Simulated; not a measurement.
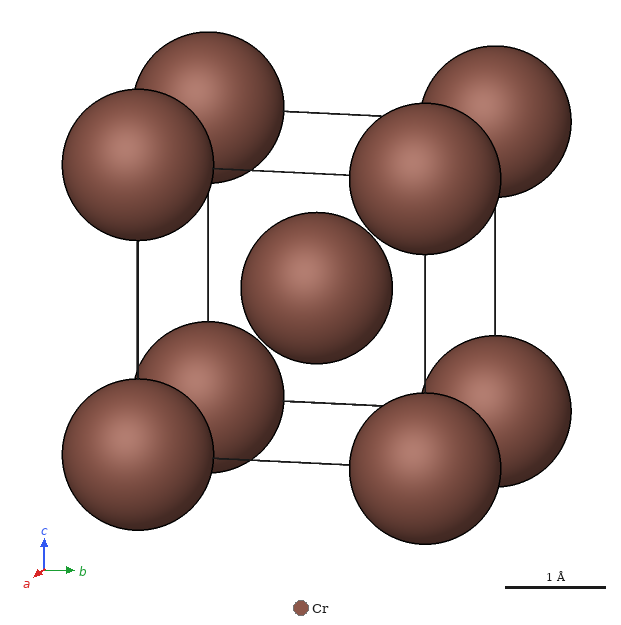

Crystal structure, spheres-only style, seen from a general direction. The lines enclose the conventional unit cell; boundary atoms appear with their images.

How many atoms are there in one cell?

Answer. 2 (chromium), counting shared atoms by their share.

Space group?

Answer. Im-3m (No. 229), with Cr on 2a.

Which prototype does it follow?

Answer. Body-centred cubic (W type).

Provenance: a structure listed in the Materials Project. Earlier steps of the study may have refined or changed the cell and positions. It was the input of a calculation with the program.

At this level of theory the cell isn't at rest (stretched, at -23 GPa), so its distances can differ from those at equilibrium, the more so the softer the solid.

Cost: a run of the PBEsol single point behind this (2 atoms in its input) needed 1.5 s on 2 threads (processor not recorded). The program was a development build.
